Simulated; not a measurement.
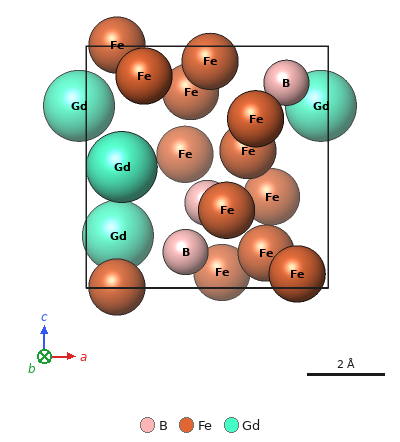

The input geometry (spheres-only view of the cell of the calculation, along the b axis). An atom can appear more than once, as a periodic image.

**GdFe₄B: density-of-states calculation (part 1 of 3)**

The run: density-of-states calculation of GdFe₄B (disordered cell, 18 atoms in the cell). Method and program: DFT PBE, scalar-relativistic, plane waves, PAW, spin-polarised.

The structure derives from a Materials Project entry. It belongs to a series of runs on one base structure; here: the glass on a finer mesh. Figures and captions count atoms from 1; the log counts them from 0 in places.

The input
```yaml
crystal:
  lattice:
    - [6.304715825, 0.0, 0.0]
    - [0.0, 6.304715825, 0.0]
    - [0.0, 0.0, 6.304715825]
  atoms:
    - { symbol: B, position: [0.8277779624, 0.3499819362, 0.8481933952] }
    - { symbol: B, position: [0.5012757456, 0.6557569156, 0.3518933315] }
    - { symbol: B, position: [0.4108657369, 0.5003833076, 0.1485876944] }
    - { symbol: Fe, position: [0.1273062591, 0.374879717, 0.004037197], spin: 1.9 }
    - { symbol: Fe, position: [0.2390757175, 0.0443379729, 0.8762056658], spin: 2.28 }
    - { symbol: Fe, position: [0.4084102771, 0.9061414886, 0.5525228552], spin: 2.37 }
    - { symbol: Fe, position: [0.5612514023, 0.8898581441, 0.0640446864], spin: 2.76 }
    - { symbol: Fe, position: [0.7004165125, 0.0757601052, 0.6993657846], spin: 2.37 }
    - { symbol: Fe, position: [0.5122205484, 0.2840116291, 0.9367837081], spin: 2.28 }
    - { symbol: Fe, position: [0.6686882888, 0.4485189787, 0.5680358547], spin: 2.4 }
    - { symbol: Fe, position: [0.8721044805, 0.111221005, 0.0582483061], spin: 2.06 }
    - { symbol: Fe, position: [0.5804161727, 0.1905203044, 0.3212026521], spin: 2.78 }
    - { symbol: Fe, position: [0.7442232279, 0.5179308134, 0.1441686837], spin: 2.43 }
    - { symbol: Fe, position: [0.4315978772, 0.6380395351, 0.8117550059], spin: 2.74 }
    - { symbol: Fe, position: [0.7660943965, 0.8476201715, 0.3774433005], spin: 1.83 }
    - { symbol: Gd, position: [-0.0294535282, 0.7277781415, 0.7529281406], spin: 7.48 }
    - { symbol: Gd, position: [0.1471902635, 0.3029499177, 0.4999968581], spin: 7.48 }
    - { symbol: Gd, position: [0.1312876045, 0.776941497, 0.2163679676], spin: 7.51 }
basis:
  ecutwfc: 420
kpoints:
  mp_grid: { grid: [2, 2, 2] }
hamiltonian:
  xc: pbe
scf:
  occupations: { method: gaussian, width: 0.05 }
  lower_state_search: "off"
  n_extra_bands: 126
output:
  forces: true
  stress: true
  eigenvalues: true
  populations: true
  hubbard: { sites: [{ species: Gd, l: f }] }
  dos: { projected: true, de: 0.05 }
  bader: true
magnetization:
  spin_polarized: true
checkpoint:
  read: start.run
  write: ck
  compress: false
  write_wavefunctions: false
  write_every: 100000
```

Run as:
```bash
dft run input.yaml --threads 8 --pin off --max-ram 14336MiB --backend cpu --events-out ev --progress --plain --runs-dir out
```

Log
```
Warning: checkpoint.read: spin seed differs: saved d0be34992f90…, current 1c1473a7f552…; the loaded state replaces the seed-built initial guess (but the starting_ns of a DFT+U solve that opens without the state's occupation matrices), so the run may converge into the producing seed's basin, or, where the symmetry group that follows from this deck's starting moments and starting_ns does not hold the saved magnetisation, lose that magnetisation at its first build. Where atoms have moved since the state was saved, this difference can also decide whether moments are moved with them. A self-consistent run of this deck without the state starts from its starting moments and, under a DFT+U term, its starting_ns
Gd: projections on atomic orbitals take those of the free atom [Kr 4d10] 4f7 5s2 5p6 5d1 6s2, of charge +0.00 (hamiltonian.pseudopotentials.projection_atoms); the dataset's partial waves leave at most 2.5e-4 of an orbital's norm unspanned inside its sphere
scf.n_extra_bands = 126 over 128 filled bands (N_el = 255.0): the run solves 254 bands
Engine: dft, aarch64-unknown-linux-gnu
Pseudopotentials: kind: paw
Pseudopotential: B, paw, valence charge 3, recommended cutoff 420 eV (normal), B.paw
Pseudopotential: Fe, paw, valence charge 16, recommended cutoff 420 eV (normal), Fe.paw
Pseudopotential: Gd, paw, valence charge 18, recommended cutoff 420 eV (normal), Gd.paw
Functional definition: PBE
  parameter kappa = 0.804
  parameter beta = 0.06672455060314922
  exchange = pbe_x(kappa = kappa, mu = beta*pi^2/3)
  correlation = pbe_c(beta = beta)
Crystal: 18 atoms, lattice volume = 250.609 Å³
Basis set: ecut = 420 eV, 4945 PW (Γ), exchange–correlation on 90×90×90 points (8 copies of the dense FFT grid, shifted against one another)
Bands: 254, of which v1, the nominal top of the filled ones, is band 128 counted from 1 (127 counted from 0)
Symmetry: 1 space group operations
Space group: P1 (ITA 1), of the structure as read, at distance tolerance 6.3e-5 Å
Magnetic group: BNS 1.1 (UNI 1), of the structure as read, at distance tolerance 6.3e-5 Å
k-points: 8
Non-local potential: B, projectors of the file, l = 0: 2, l = 1: 2, l = 2: 1
Non-local potential: Fe, projectors of the file, l = 0: 3, l = 1: 2, l = 2: 3, l = 3: 1
Non-local potential: Gd, projectors of the file, l = 0: 3, l = 1: 2, l = 2: 2, l = 3: 3
PAW form: soft (Blöchl's): semilocal exchange-correlation on the pseudo side does not see the compensation charge
PAW one-centre angular grid: B, 110 points (default); XC on 64 Gauss nodes
PAW one-centre angular grid: Fe, 590 points (default); XC on 64 Gauss nodes
PAW one-centre angular grid: Gd, 590 points (default); XC on 64 Gauss nodes
Initial density: read from a saved state, or passed on in memory by an earlier SCF of this step, an earlier step, the calling program or the single point that the run made first
Stability of the state it starts from, as read at its close in the collinear treatment: not read negative (Ritz values of 1 − χ₀K, real part plus size of imaginary part, from 0.79 to 1.1, by its mixing steps under no symmetry); its run was given moments
Starting moments: Σ|m| = 50.67 μB on 15 of 18 sites; this step starts from the density that it was given
Initial wavefunctions: pseudopotential atomic-orbital guess
Functional: x = pbe(κ = 0.804, μ = 0.2195149727645171), c = pbe(β = 0.06672455060314922)
iter 1 solved again at ethr=2.02e-4 eV; its pass at ethr=3.10e-3 eV (dr2=5.14e-1 eV) is discarded
SCF iter   1: F=—  HF=-82227.492832 eV  |F-HF|=—  |Δ(HF+E_count)|=         —  Δρ=1.50e-2 (↑1.19e-2 ↓1.50e-2)  dr2=5.13e-1  dr2_m=2.80e-1  M=45.806 μB ∫|m|=47.873 μB  β_m=0.30  ethr=2.02e-4  ⟨swp⟩=9.4  Hψ=22515  notcnv=0  defer=4
preconditioner: auto → Kerker (q_TF=auto, 2.736 Å⁻¹)  [metal: Δε(μ)=0.008 eV  Ē_g=16.060 eV  σ=0.050 eV  W_gap=0.09  n_scr=80 (ndim 8)  ℏωp=29.0 eV  f_vac=0.000  D(μ)=14.92/eV (n_scr^D=146)]
spin=Collinear: Kerker preconditioning applied to the charge; magnetization (m = ρ↑ − ρ↓) channel mixes plain (no charge-response kernel on spin).
SCF iter   2: F=—  HF=-82227.546236 eV  |F-HF|=—  |Δ(HF+E_count)|=   5.34e-2  Δρ=1.40e-2 (↑1.04e-2 ↓1.40e-2)  dr2=6.93e-1  dr2_m=1.95e-1  M=45.731 μB ∫|m|=47.802 μB  β_m=0.38  ethr=2.01e-4  ⟨swp⟩=2.0  Hψ=5325  notcnv=0  defer=1253
SCF iter   3: F=—  HF=-82227.636929 eV  |F-HF|=—  |Δ(HF+E_count)|=   9.07e-2  Δρ=1.75e-2 (↑1.17e-2 ↓1.75e-2)  dr2=1.88e0  dr2_m=1.50e-1  M=45.588 μB ∫|m|=47.630 μB  β_m=0.12  ethr=2.01e-4  ⟨swp⟩=2.4  Hψ=4492  notcnv=0  defer=1253
SCF iter   4: F=—  HF=-82227.583559 eV  |F-HF|=—  |Δ(HF+E_count)|=   5.34e-2  Δρ=6.68e-3 (↑5.68e-3 ↓6.68e-3)  dr2=6.67e-2  dr2_m=7.41e-2  M=45.550 μB ∫|m|=47.609 μB  β_m=0.17  ethr=2.01e-4  ⟨swp⟩=2.0  Hψ=3957  notcnv=0  defer=1349
SCF iter   5: F=—  HF=-82227.618406 eV  |F-HF|=—  |Δ(HF+E_count)|=   3.48e-2  Δρ=3.69e-3 (↑3.43e-3 ↓3.69e-3)  dr2=3.53e-2  dr2_m=1.98e-2  M=45.373 μB ∫|m|=47.423 μB  β_m=0.24  ethr=2.62e-5  ⟨swp⟩=2.0  Hψ=4465  notcnv=0  defer=1349
SCF iter   6: F=—  HF=-82227.626429 eV  |F-HF|=—  |Δ(HF+E_count)|=   8.02e-3  Δρ=2.74e-3 (↑1.90e-3 ↓2.74e-3)  dr2=1.36e-2  dr2_m=7.67e-3  M=45.251 μB ∫|m|=47.293 μB  β_m=0.41  ethr=1.38e-5  ⟨swp⟩=2.1  Hψ=3853  notcnv=0  defer=1349
SCF iter   7: F=—  HF=-82227.629768 eV  |F-HF|=—  |Δ(HF+E_count)|=   3.34e-3  Δρ=3.12e-3 (↑2.61e-3 ↓3.12e-3)  dr2=6.52e-2  dr2_m=5.52e-3  M=45.172 μB ∫|m|=47.201 μB  β_m=0.38  ethr=5.35e-6  ⟨swp⟩=2.0  Hψ=4326  notcnv=0  defer=1349  recentre
SCF iter   8: F=—  HF=-82227.628381 eV  |F-HF|=—  |Δ(HF+E_count)|=   1.39e-3  Δρ=1.65e-3 (↑7.68e-4 ↓1.65e-3)  dr2=8.83e-3  dr2_m=1.99e-3  M=45.125 μB ∫|m|=47.139 μB  β_m=0.47  ethr=5.35e-6  ⟨swp⟩=1.9  Hψ=4013  notcnv=0  defer=1349
SCF iter   9: F=—  HF=-82227.629338 eV  |F-HF|=—  |Δ(HF+E_count)|=   9.57e-4  Δρ=1.58e-3 (↑1.58e-3 ↓1.42e-3)  dr2=2.05e-2  dr2_m=1.22e-3  M=45.092 μB ∫|m|=47.098 μB  β_m=0.46  ethr=3.46e-6  ⟨swp⟩=1.7  Hψ=3580  notcnv=0  defer=1349
SCF iter  10: F=—  HF=-82227.629073 eV  |F-HF|=—  |Δ(HF+E_count)|=   2.65e-4  Δρ=9.14e-4 (↑6.11e-4 ↓9.14e-4)  dr2=2.75e-3  dr2_m=8.55e-4  M=45.078 μB ∫|m|=47.079 μB  β_m=0.49  ethr=3.46e-6  ⟨swp⟩=1.9  Hψ=3801  notcnv=0  defer=1349
SCF iter  11: F=—  HF=-82227.629678 eV  |F-HF|=—  |Δ(HF+E_count)|=   6.05e-4  Δρ=1.43e-3 (↑8.85e-4 ↓1.43e-3)  dr2=1.44e-2  dr2_m=6.21e-4  M=45.054 μB ∫|m|=47.052 μB  β_m=0.40  ethr=1.08e-6  ⟨swp⟩=2.0  Hψ=4071  notcnv=0  defer=1349  recentre
SCF iter  12: F=—  HF=-82227.629372 eV  |F-HF|=—  |Δ(HF+E_count)|=   3.06e-4  Δρ=1.14e-3 (↑4.62e-4 ↓1.14e-3)  dr2=6.08e-3  dr2_m=5.39e-4  M=45.057 μB ∫|m|=47.052 μB  β_m=0.35  ethr=1.08e-6  ⟨swp⟩=1.9  Hψ=3639  notcnv=0  defer=1349
SCF iter  13: F=—  HF=-82227.629357 eV  |F-HF|=—  |Δ(HF+E_count)|=   1.48e-5  Δρ=6.69e-4 (↑3.74e-4 ↓6.69e-4)  dr2=1.98e-3  dr2_m=2.65e-4  M=45.028 μB ∫|m|=47.017 μB  β_m=0.36  ethr=1.08e-6  ⟨swp⟩=1.9  Hψ=3202  notcnv=0  defer=1349
SCF iter  14: F=—  HF=-82227.629331 eV  |F-HF|=—  |Δ(HF+E_count)|=   2.60e-5  Δρ=3.37e-4 (↑2.98e-4 ↓3.37e-4)  dr2=3.76e-4  dr2_m=1.49e-4  M=45.019 μB ∫|m|=47.006 μB  β_m=0.48  ethr=7.77e-7  ⟨swp⟩=1.5  Hψ=2689  notcnv=0  defer=1349
SCF iter  15: F=—  HF=-82227.629422 eV  |F-HF|=—  |Δ(HF+E_count)|=   9.11e-5  Δρ=5.18e-4 (↑3.95e-4 ↓5.18e-4)  dr2=2.00e-3  dr2_m=9.11e-5  M=45.006 μB ∫|m|=46.992 μB  β_m=0.22  ethr=1.47e-7  ⟨swp⟩=1.9  Hψ=3966  notcnv=0  defer=1349  recentre
SCF iter  16: F=—  HF=-82227.629337 eV  |F-HF|=—  |Δ(HF+E_count)|=   8.58e-5  Δρ=1.94e-4 (↑1.48e-4 ↓1.94e-4)  dr2=6.49e-5  dr2_m=5.59e-5  M=45.012 μB ∫|m|=46.999 μB  β_m=0.38  ethr=1.47e-7  ⟨swp⟩=1.9  Hψ=3484  notcnv=0  defer=1349
SCF iter  17: F=—  HF=-82227.629204 eV  |F-HF|=—  |Δ(HF+E_count)|=   1.33e-4  Δρ=1.75e-4 (↑1.30e-4 ↓1.75e-4)  dr2=2.05e-4  dr2_m=1.60e-5  M=45.000 μB ∫|m|=46.984 μB  β_m=0.38  ethr=2.54e-8  ⟨swp⟩=2.0  Hψ=4668  notcnv=0  defer=1349
SCF iter  18: F=—  HF=-82227.629200 eV  |F-HF|=—  |Δ(HF+E_count)|=   3.19e-6  Δρ=1.31e-4 (↑6.63e-5 ↓1.31e-4)  dr2=5.74e-5  dr2_m=1.36e-5  M=44.998 μB ∫|m|=46.982 μB  β_m=0.58  ethr=2.54e-8  ⟨swp⟩=1.9  Hψ=3283  notcnv=0  defer=1349
SCF iter  19: F=—  HF=-82227.629216 eV  |F-HF|=—  |Δ(HF+E_count)|=   1.54e-5  Δρ=1.72e-4 (↑1.54e-4 ↓1.72e-4)  dr2=2.72e-4  dr2_m=7.40e-6  M=44.995 μB ∫|m|=46.979 μB  β_m=0.50  ethr=2.25e-8  ⟨swp⟩=2.0  Hψ=3839  notcnv=0  defer=1349  recentre
SCF iter  20: F=—  HF=-82227.629213 eV  |F-HF|=—  |Δ(HF+E_count)|=   2.70e-6  Δρ=1.68e-4 (↑9.11e-5 ↓1.68e-4)  dr2=1.89e-4  dr2_m=8.29e-6  M=44.995 μB ∫|m|=46.978 μB  β_m=0.41  ethr=2.25e-8  ⟨swp⟩=2.0  Hψ=3528  notcnv=0  defer=1349
SCF iter  21: F=—  HF=-82227.629212 eV  |F-HF|=—  |Δ(HF+E_count)|=   1.17e-6  Δρ=1.59e-4 (↑9.30e-5 ↓1.59e-4)  dr2=1.65e-4  dr2_m=6.02e-6  M=44.995 μB ∫|m|=46.978 μB  β_m=0.32  ethr=2.25e-8  ⟨swp⟩=1.9  Hψ=3459  notcnv=0  defer=1349
SCF iter  22: F=—  HF=-82227.629208 eV  |F-HF|=—  |Δ(HF+E_count)|=   3.96e-6  Δρ=6.95e-5 (↑3.13e-5 ↓6.95e-5)  dr2=2.26e-5  dr2_m=2.32e-6  M=44.995 μB ∫|m|=46.978 μB  β_m=0.27  ethr=2.25e-8  ⟨swp⟩=1.9  Hψ=3115  notcnv=0  defer=1349
SCF iter  23: F=—  HF=-82227.629207 eV  |F-HF|=—  |Δ(HF+E_count)|=   9.95e-7  Δρ=2.67e-5 (↑2.37e-5 ↓2.67e-5)  dr2=1.97e-6  dr2_m=1.03e-6  M=44.995 μB ∫|m|=46.978 μB  β_m=0.36  ethr=8.88e-9  ⟨swp⟩=1.4  Hψ=2661  notcnv=0  defer=1349
SCF iter  24: F=—  HF=-82227.629207 eV  |F-HF|=—  |Δ(HF+E_count)|=   1.57e-7  Δρ=2.97e-5 (↑2.05e-5 ↓2.97e-5)  dr2=2.95e-6  dr2_m=9.71e-7  M=44.995 μB ∫|m|=46.979 μB  β_m=0.36  ethr=7.72e-10  ⟨swp⟩=1.9  Hψ=3815  notcnv=0  defer=1349
SCF iter  25: F=—  HF=-82227.629208 eV  |F-HF|=—  |Δ(HF+E_count)|=   5.38e-7  Δρ=3.46e-5 (↑2.78e-5 ↓3.46e-5)  dr2=9.04e-6  dr2_m=3.37e-7  M=44.996 μB ∫|m|=46.979 μB  β_m=0.30  ethr=7.72e-10  ⟨swp⟩=1.9  Hψ=3834  notcnv=0  defer=1349
SCF iter  26: F=—  HF=-82227.629208 eV  |F-HF|=—  |Δ(HF+E_count)|=   1.20e-7  Δρ=2.68e-5 (↑1.43e-5 ↓2.68e-5)  dr2=4.11e-6  dr2_m=2.98e-7  M=44.997 μB ∫|m|=46.980 μB  β_m=0.27  ethr=7.72e-10  ⟨swp⟩=1.9  Hψ=3584  notcnv=0  defer=1349
SCF iter  27: F=—  HF=-82227.629207 eV  |F-HF|=—  |Δ(HF+E_count)|=   6.15e-8  Δρ=1.16e-5 (↑9.12e-6 ↓1.16e-5)  dr2=7.51e-7  dr2_m=1.11e-7  M=44.997 μB ∫|m|=46.981 μB  β_m=0.34  ethr=7.72e-10  ⟨swp⟩=2.0  Hψ=3664  notcnv=0  defer=1349
SCF iter  28: F=—  HF=-82227.629207 eV  |F-HF|=—  |Δ(HF+E_count)|=   8.22e-9  Δρ=9.07e-6 (↑9.07e-6 ↓8.35e-6)  dr2=5.62e-7  dr2_m=6.11e-8  M=44.997 μB ∫|m|=46.981 μB  β_m=0.48  ethr=2.95e-10  ⟨swp⟩=1.2  Hψ=2675  notcnv=0  defer=1349
SCF iter  29: F=—  HF=-82227.629208 eV  |F-HF|=—  |Δ(HF+E_count)|=   8.56e-8  Δρ=2.09e-5 (↑9.46e-6 ↓2.09e-5)  dr2=2.62e-6  dr2_m=9.90e-8  M=44.997 μB ∫|m|=46.981 μB  β_m=0.35  ethr=2.20e-10  ⟨swp⟩=1.9  Hψ=3527  notcnv=0  defer=1349  recentre
SCF iter  30: F=—  HF=-82227.629207 eV  |F-HF|=—  |Δ(HF+E_count)|=   1.12e-7  Δρ=7.54e-6 (↑7.54e-6 ↓6.66e-6)  dr2=4.10e-7  dr2_m=3.48e-8  M=44.997 μB ∫|m|=46.981 μB  β_m=0.33  ethr=2.20e-10  ⟨swp⟩=1.9  Hψ=3313  notcnv=0  defer=1349
SCF iter  31: F=—  HF=-82227.629207 eV  |F-HF|=—  |Δ(HF+E_count)|=   2.69e-9  Δρ=8.29e-6 (↑3.97e-6 ↓8.29e-6)  dr2=2.97e-7  dr2_m=3.96e-8  M=44.997 μB ∫|m|=46.981 μB  β_m=0.32  ethr=1.61e-10  ⟨swp⟩=1.9  Hψ=3009  notcnv=0  defer=1349
SCF iter  32: F=—  HF=-82227.629207 eV  |F-HF|=—  |Δ(HF+E_count)|=   4.37e-9  Δρ=5.69e-6 (↑3.32e-6 ↓5.69e-6)  dr2=1.23e-7  dr2_m=2.57e-8  M=44.997 μB ∫|m|=46.981 μB  β_m=0.41  ethr=1.17e-10  ⟨swp⟩=1.4  Hψ=2781  notcnv=0  defer=1349
SCF iter  33: F=—  HF=-82227.629207 eV  |F-HF|=—  |Δ(HF+E_count)|=   2.31e-8  Δρ=7.95e-6 (↑6.59e-6 ↓7.95e-6)  dr2=5.11e-7  dr2_m=1.81e-8  M=44.997 μB ∫|m|=46.981 μB  β_m=0.32  ethr=3.92e-11  ⟨swp⟩=9.8  Hψ=21251  notcnv=0  recentre
SCF iter  34: F=—  HF=-82227.629207 eV  |F-HF|=—  |Δ(HF+E_count)|=   6.26e-9  Δρ=8.00e-6 (↑2.49e-6 ↓8.00e-6)  dr2=2.96e-7  dr2_m=2.28e-8  M=44.997 μB ∫|m|=46.981 μB  β_m=0.25  ethr=4.83e-11  ⟨swp⟩=2.0  Hψ=3835  notcnv=0
SCF iter  35: F=-82227.629207 eV  HF=-82227.629207 eV  |F-HF|=8.19e-8  |Δ(HF+E_count)|=   8.79e-9  Δρ=3.30e-6 (↑2.93e-6 ↓3.30e-6)  dr2=8.48e-8  dr2_m=6.71e-9  M=44.997 μB ∫|m|=46.981 μB  ethr=3.92e-11  ⟨swp⟩=2.1  Hψ=8827  notcnv=0
SCF 1 converged in 35 iterations: F = -82227.629207 eV  dr2 = 8.48e-8
  greatest PAW one-centre occupation: 1.002 electrons in one spin orbital (limit 2), on the Fe atom at site 13 (counted from 0), in its partial waves of l = 1
```

Cost: the PBE single point behind this (18 atoms in its input) took 59 s on 8 threads of Arm Neoverse V1, with a peak memory of 2.4 GiB. The host was shared, so the time is rough. The program was a development build.
